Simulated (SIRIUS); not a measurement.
# AgBr: 7 runs along one coordinate

System: AgBr (Fm-3m, 2 atoms in the cell).
Method: Kohn-Sham DFT of a periodic cell, PBEsol, dojo-sr-pbesol-0.4.1-standard, no spin polarisation (SIRIUS 7.10.0).

The 7 runs differ only in the geometry, by an even scaling of the cell at fixed fractional positions. The structure derives from an entry of the Crystallography Open Database.

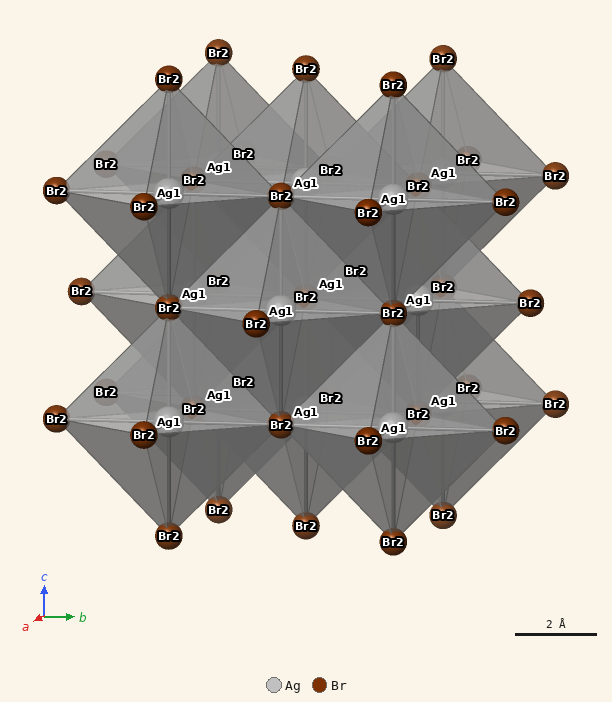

Figure 1. The structure of run 4 (polyhedral view of the cell 4 times as large as that of the calculation, set on its symmetry axes, seen slightly off an axis; polyhedra are completed across the faces of the cell; atoms are numbered from 1 in the order of the input). An atom can appear more than once, as a periodic image.

## Input of run 4
```
{
  "control": {
    "processing_unit": "cpu",
    "verbosity": 2,
    "num_bands_to_print": 21,
    "print_forces": true,
    "print_stress": true
  },
  "parameters": {
    "electronic_structure_method": "pseudopotential",
    "xc_functionals": ["XC_GGA_X_PBE_SOL", "XC_GGA_C_PBE_SOL"],
    "gk_cutoff": 9.1,
    "pw_cutoff": 18.2,
    "ngridk": [8, 8, 8],
    "shiftk": [0, 0, 0],
    "smearing": "fermi_dirac",
    "smearing_width": 0.0018374661,
    "num_bands": 21,
    "num_mag_dims": 0,
    "num_dft_iter": 100,
    "energy_tol": 1e-08,
    "density_tol": 1e-06
  },
  "iterative_solver": {
    "type": "davidson",
    "min_tolerance": 1e-09,
    "tolerance_scale": [0.1, 0.25]
  },
  "mixer": {
    "type": "anderson",
    "beta": 0.7,
    "max_history": 8
  },
  "settings": {
    "tol_ne": 1e-10,
    "pseudo_grid_cutoff": 6.5
  },
  "unit_cell": {
    "lattice_vectors": [
      [0.0, 0.707106781187, 0.707106781187],
      [0.707106781187, 0.0, 0.707106781187],
      [0.707106781187, 0.707106781187, 0.0]
    ],
    "lattice_vectors_scale": 7.6704078944,
    "atom_coordinate_units": "lattice",
    "atom_types": ["Ag", "Br"],
    "atom_files": {
      "Ag": "Ag.json",
      "Br": "Br.json"
    },
    "atoms": {
      "Ag": [
        [0.0, 0.0, 0.0]
      ],
      "Br": [
        [0.5, 0.5, 0.5]
      ]
    }
  }
}
```

Command:
```bash
upf_to_json Ag.upf
upf_to_json Br.upf
OMP_NUM_THREADS=1 sirius.scf --input=sirius.json --output=out.json --task=0
```

Lattice vectors (Å) and fractional positions of run 4:
```
   0.000000    2.870150    2.870150
   2.870150    0.000000    2.870150
   2.870150    2.870150    0.000000
Ag  0.000000  0.000000  0.000000
Br  0.500000  0.500000  0.500000
```

Run 6 has the same physical settings and fractional positions; its lattice vectors (Å) are:
```
   0.000000    2.907919    2.907919
   2.907919    0.000000    2.907919
   2.907919    2.907919    0.000000
```

## Results, with one run withheld

```tsv
run	volume per atom (Å³)	free energy per atom, from the lowest run given (meV)	pressure (GPa)	gap on the mesh (eV)
1	22.225	2.72	1.48	0.50
2	22.698	0.00	0.28	0.50
3	23.171	0.62	−0.78	0.50
4	23.644	4.16	−1.70	0.50
5	24.116	10.27	−2.51	0.51
6	24.589	?	?	?
7	25.062	28.90	−3.84	0.52
```

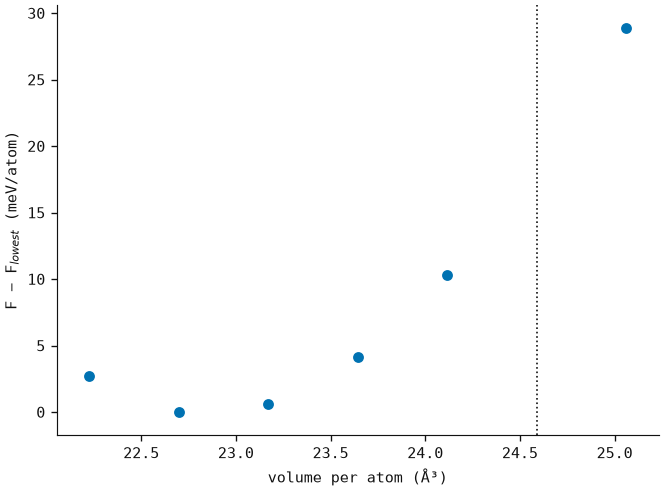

Figure 2. Free energy per atom of the runs given; the dotted line marks run 6.

What should run 6 give?

A cubic polynomial in V^(−2/3) (the Birch–Murnaghan form), fitted to the 6 runs given, misses them by at most 0.01 meV per atom. With x = V^(−2/3) − 0.12204 Å⁻², it reads F = 2.4284 − 2341.4 x + 5.25e+05 x² + 3.176e+06 x³ (meV per atom). At run 6 it gives 18.61 meV per atom, and the run itself gives 18.61. The slope of the fit gives a pressure −dF/dV of −3.17 GPa there, and the run prints −3.22 GPa. The fit has its minimum at 22.839 Å³ per atom, where V d²F/dV² gives 52.5 GPa: the bulk modulus at this level, since symmetry fixes the shape and the positions.

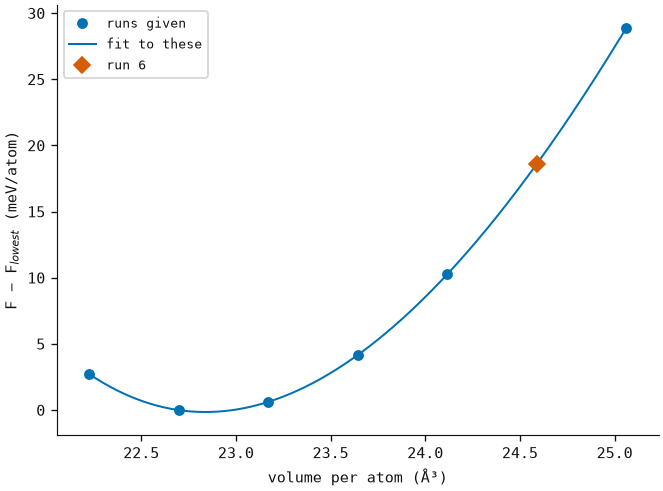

Figure 3. The fit and the withheld run.

## Some lines of the output (run 6)
```
[...]
[find] Total energy                   :    -170.63220355 (Ha),    -341.26440711 (Ry)
[find] Free energy (E-TS)             :    -170.63220594 (Ha),    -341.26441188 (Ry)
[find] band gap (eV)                  :       0.51600604
[find] Efermi                         :       0.28679048
[find] Total energy                   :    -170.63220356 (Ha),    -341.26440712 (Ry)
[find] Free energy (E-TS)             :    -170.63220595 (Ha),    -341.26441189 (Ry)
[find] band gap (eV)                  :       0.51611440
[find] Efermi                         :       0.28678379
[find] band gap (eV)                  :       0.51611676
[find] Efermi                         :       0.28678319
[find] band gap (eV)                  :       0.51611277
[find] Efermi                         :       0.28678314
[find] band gap (eV)                  :       0.51610927
[find] Efermi                         :       0.28678318
```

Timing: 7 timed runs behind this (PBEsol single point; inputs of 2 atoms) took 54 to 60 s of wall time each (median 57 s), on one thread of Arm Neoverse V1. The hosts were shared with other jobs.
